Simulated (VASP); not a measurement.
**FeI₂: one change and its effect**

System: FeI₂ (6 atoms in the cell).
Method of the first run: Kohn-Sham DFT of a periodic cell, PBEsol, DFT+U, VASP PAW PBE potentials, recommended, spin-polarised (VASP 6.6.1).

The structure derives from an entry of the Crystallography Open Database. 

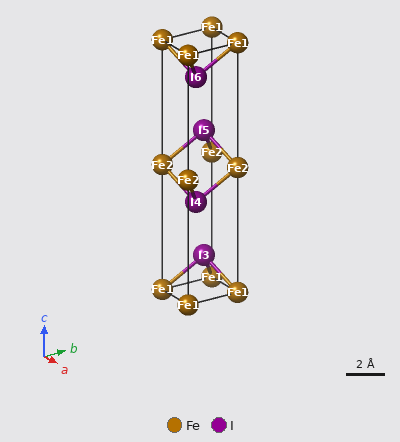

Fig. 1: The input geometry (ball-and-stick view of the cell of the calculation, seen slightly off an axis; atoms are numbered from 1 in the order of the input). Near neighbours in the crystal (not all of them lie inside the picture): Fe has 6 I at 2.88 Å; I has 3 Fe at 2.88 Å.

INCAR, the first run:
```
SYSTEM = FeI2
ALGO = Fast ; EDIFF = 1E-7
ENCUT = 520 ; GGA = PS
ISIF = 2 ; ISMEAR = 0
ISPIN = 2 ; LASPH = .TRUE.
LCHARG = .FALSE. ; LDAU = .TRUE.
LDAUJ = 0 0 ; LDAUL = 2 -1
LDAUPRINT = 1 ; LDAUTYPE = 2
LDAUU = 4 0 ; LMAXMIX = 4
LORBIT = 11 ; LREAL = .FALSE.
LWAVE = .FALSE. ; MAGMOM = 3 -3 0 0 0 0
NELM = 120 ; PREC = Accurate
SIGMA = 0.05
```

KPOINTS, the first run:
```
k-points
0
G
  6 6 2
  0 0 0
```

POSCAR, the first run:
```
FeI2
1.0
    4.0399994600      0.0000000000      0.0000000000
   -2.0199997300      3.4987421600      0.0000000000
    0.0000000000      0.0000000000     13.5000020000
Fe I
2 4
Direct
    0.0000000000      0.0000000000      0.0000000000
    0.0000000000      0.0000000000      0.5000000000
    0.3333333333      0.6666666667      0.1250000000
    0.6666666667      0.3333333333      0.3750000000
    0.3333333333      0.6666666667      0.6250000000
    0.6666666667      0.3333333333      0.8750000000
```

Launched with:
```bash
cat potpaw_PBE.64/Fe/POTCAR potpaw_PBE.64/I/POTCAR > POTCAR
mpirun -np 1 vasp_std > vasp.out
```

Hardware: 1 thread of Intel Xeon (Sapphire Rapids), 256 GiB of memory available, shared host.

OSZICAR and lines of OUTCAR (the first run):
```
N       E                     dE             d eps       ncg     rms          rms(c)
DAV:   1     0.350486806690E+03    0.35049E+03   -0.17157E+04  1456   0.148E+03
DAV:   2     0.325365860323E+02   -0.31795E+03   -0.31344E+03  1456   0.328E+02
DAV:   3    -0.184785124600E+02   -0.51015E+02   -0.49370E+02  2054   0.130E+02
DAV:   4    -0.213532029761E+02   -0.28747E+01   -0.28627E+01  1776   0.345E+01
DAV:   5    -0.214617561718E+02   -0.10855E+00   -0.10823E+00  2188   0.734E+00    0.192E+01
RMM:   6    -0.196945314402E+02    0.17672E+01   -0.37579E+01  1496   0.516E+01    0.263E+01
RMM:   7    -0.203703566075E+02   -0.67583E+00   -0.60807E+00  1739   0.191E+01    0.116E+01
RMM:   8    -0.211336575830E+02   -0.76330E+00   -0.92390E-01  1529   0.975E+00    0.726E+00
RMM:   9    -0.215825488872E+02   -0.44889E+00   -0.15416E+00  1778   0.725E+00    0.353E+00
RMM:  10    -0.219771008809E+02   -0.39455E+00   -0.22327E-01  1724   0.355E+00    0.184E+00
RMM:  11    -0.220407680086E+02   -0.63667E-01   -0.92970E-02  1861   0.187E+00    0.501E-01
RMM:  12    -0.220474478693E+02   -0.66799E-02   -0.24744E-02  2025   0.867E-01    0.293E-01
RMM:  13    -0.220490331654E+02   -0.15853E-02   -0.55465E-03  2067   0.377E-01    0.156E-01
RMM:  14    -0.220493296847E+02   -0.29652E-03   -0.12670E-03  2129   0.187E-01    0.825E-02
RMM:  15    -0.220494170020E+02   -0.87317E-04   -0.24087E-04  2186   0.804E-02    0.414E-02
RMM:  16    -0.220494612821E+02   -0.44280E-04   -0.65032E-05  1951   0.395E-02    0.202E-02
RMM:  17    -0.220494714351E+02   -0.10153E-04   -0.25437E-05  2124   0.230E-02    0.976E-03
RMM:  18    -0.220494742006E+02   -0.27655E-05   -0.68605E-06  2073   0.124E-02    0.638E-03
RMM:  19    -0.220494751373E+02   -0.93675E-06   -0.27388E-06  1872   0.855E-03    0.382E-03
RMM:  20    -0.220494751935E+02   -0.56186E-07   -0.52219E-07  1288   0.441E-03
   1 F= -.22049475E+02 E0= -.22049475E+02  d E =-.313530E-12  mag=     0.0000
[... from OUTCAR:]
  free energy    TOTEN  =       -22.04947519 eV
  energy without entropy =      -22.04947519  energy(sigma->0) =      -22.04947519
 E-fermi :   3.3970     XC(G=0):  -9.0060     alpha+bet : -9.0553
  free  energy   TOTEN  =       -22.0494751935 eV
  energy  without entropy=      -22.0494751935  energy(sigma->0) =      -22.04947519
```

For the second run the input was changed thus:
```diff
-LWAVE = .FALSE. ; MAGMOM = 3 -3 0 0 0 0
+LWAVE = .FALSE. ; MAGMOM = 3 3 0 0 0 0
```

How does the second run compare with the first run?

With the same functional and potentials, the second run lies 1.0 meV per atom higher. The gap on the mesh goes from 1.81 to 1.74 eV. The net moment of the cell goes from 0.00 to 8.00 μB. The number of SCF iterations is the same.

OSZICAR and lines of OUTCAR (the second run):
```
N       E                     dE             d eps       ncg     rms          rms(c)
DAV:   1     0.335189803001E+03    0.33519E+03   -0.17011E+04  1624   0.133E+03
DAV:   2     0.240239260590E+02   -0.31117E+03   -0.29989E+03  1639   0.291E+02
DAV:   3    -0.191469561362E+02   -0.43171E+02   -0.39540E+02  2108   0.113E+02
DAV:   4    -0.214061207225E+02   -0.22592E+01   -0.22460E+01  2155   0.278E+01
DAV:   5    -0.214645182392E+02   -0.58398E-01   -0.58350E-01  2045   0.495E+00    0.192E+01
RMM:   6    -0.199132381909E+02    0.15513E+01   -0.35301E+01  1663   0.445E+01    0.274E+01
RMM:   7    -0.204230226337E+02   -0.50978E+00   -0.47457E+00  1804   0.164E+01    0.114E+01
RMM:   8    -0.214246463724E+02   -0.10016E+01   -0.75580E-01  1747   0.717E+00    0.752E+00
RMM:   9    -0.216753479745E+02   -0.25070E+00   -0.10396E+00  1910   0.602E+00    0.344E+00
RMM:  10    -0.219894363701E+02   -0.31409E+00   -0.17568E-01  1820   0.311E+00    0.191E+00
RMM:  11    -0.220377893847E+02   -0.48353E-01   -0.39154E-02  1860   0.141E+00    0.515E-01
RMM:  12    -0.220423556848E+02   -0.45663E-02   -0.10885E-02  1931   0.566E-01    0.255E-01
RMM:  13    -0.220430086169E+02   -0.65293E-03   -0.25013E-03  2013   0.287E-01    0.111E-01
RMM:  14    -0.220431945008E+02   -0.18588E-03   -0.59023E-04  2155   0.141E-01    0.494E-02
RMM:  15    -0.220432519438E+02   -0.57443E-04   -0.14877E-04  2160   0.584E-02    0.337E-02
RMM:  16    -0.220432796451E+02   -0.27701E-04   -0.47000E-05  1952   0.373E-02    0.198E-02
RMM:  17    -0.220432828686E+02   -0.32235E-05   -0.11986E-05  2124   0.191E-02    0.107E-02
RMM:  18    -0.220432841032E+02   -0.12346E-05   -0.35386E-06  1983   0.940E-03    0.617E-03
RMM:  19    -0.220432844074E+02   -0.30420E-06   -0.13042E-06  1858   0.709E-03    0.169E-03
RMM:  20    -0.220432844424E+02   -0.35001E-07   -0.37697E-07  1469   0.382E-03
   1 F= -.22043284E+02 E0= -.22043284E+02  d E =-.264516E-13  mag=     7.9999
[... from OUTCAR:]
  free energy    TOTEN  =       -22.04328444 eV
  energy without entropy =      -22.04328444  energy(sigma->0) =      -22.04328444
 E-fermi :   3.4608     XC(G=0):  -9.0056     alpha+bet : -9.0553
  free  energy   TOTEN  =       -22.0432844424 eV
  energy  without entropy=      -22.0432844424  energy(sigma->0) =      -22.04328444
```

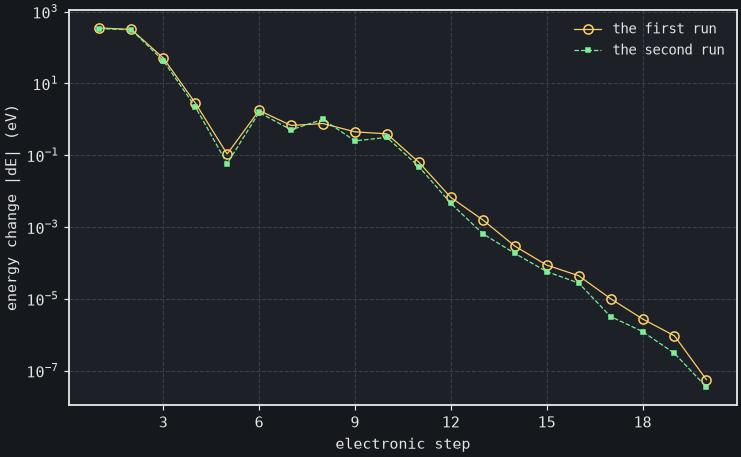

Fig. 2: Convergence of the two runs: energy change |dE| against the electronic step. The first run takes 20 steps in all, and the second run takes 20.

The two runs side by side:

| quantity | the first run | the second run |
| --- | --- | --- |
| outcome | converged | converged |
| free energy per atom (eV) | −3.6749 | −3.6739 |
| gap on the mesh (eV) | 1.81 | 1.74 |
| net moment of the cell (μB) | 0.00 | 8.00 |
| pressure (GPa) | −1.55 | −1.51 |
| largest force (eV/Å) | 0.498 | 0.501 |
| SCF iterations | 20 | 20 |
| irreducible k-points | 14 | 14 |
| plane waves at Γ | 5183 | 5183 |

Timing: of two timed runs behind this (PBEsol+U single point; inputs of 6 atoms), the shorter took 3.1 min of wall time and the longer 3.4 min, on one MPI rank of Intel Xeon Platinum 8488C (Sapphire Rapids). The machines were shared, so the times are rough.
